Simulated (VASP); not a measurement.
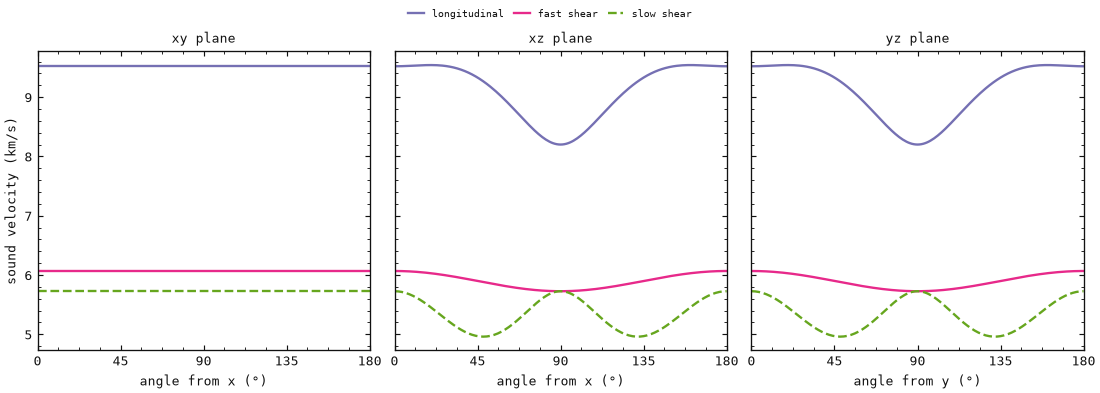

The figure shows the sound velocities against the direction of travel in the xy, xz and yz planes, from the elastic constants and the density for NbB₂, space group P6/mmm (No. 191).

Starting cell:
```yaml
crystal:
  lattice:
    - [3.10449, 0.00000, 0.00000]
    - [-1.55225, 2.68857, 0.00000]
    - [0.00000, 0.00000, 3.30565]
  atoms:
    - { symbol: Nb, position: [0.00000, 0.00000, 0.00000] }
    - { symbol: B, position: [0.33333, 0.66667, 0.50000] }
    - { symbol: B, position: [0.66667, 0.33333, 0.50000] }
```

Calculation (VASP 6.6.1): plane-wave DFT, no spin polarisation; elastic constants in Voigt order on the axes of the given cell. Level: PBEsol.

k mesh 15×15×12; occupations Gaussian; smearing width 0.1 eV; potentials VASP PAW PBE potentials, minimal; wave cutoff 520 eV.

Q: How fast does sound travel along the Cartesian axes?

A: Along x the longitudinal wave runs at 9.52 km/s and the transverse ones at 6.07 and 5.73 km/s; along y the longitudinal wave runs at 9.52 km/s and the transverse ones at 6.07 and 5.73 km/s; along z the longitudinal wave runs at 8.20 km/s and the transverse ones at 5.73 and 5.73 km/s; along x + y they run at 9.52, 6.07 and 5.73 km/s (density 6.89 g/cm³).

Run time: the PBEsol single point behind this (3 atoms in its input) took 7.5 min (wall time) on 4 MPI ranks of Intel Xeon Platinum 8488C (Sapphire Rapids). The command was `mpirun -np 4 vasp_std > vasp.out`. The host was shared with other jobs.
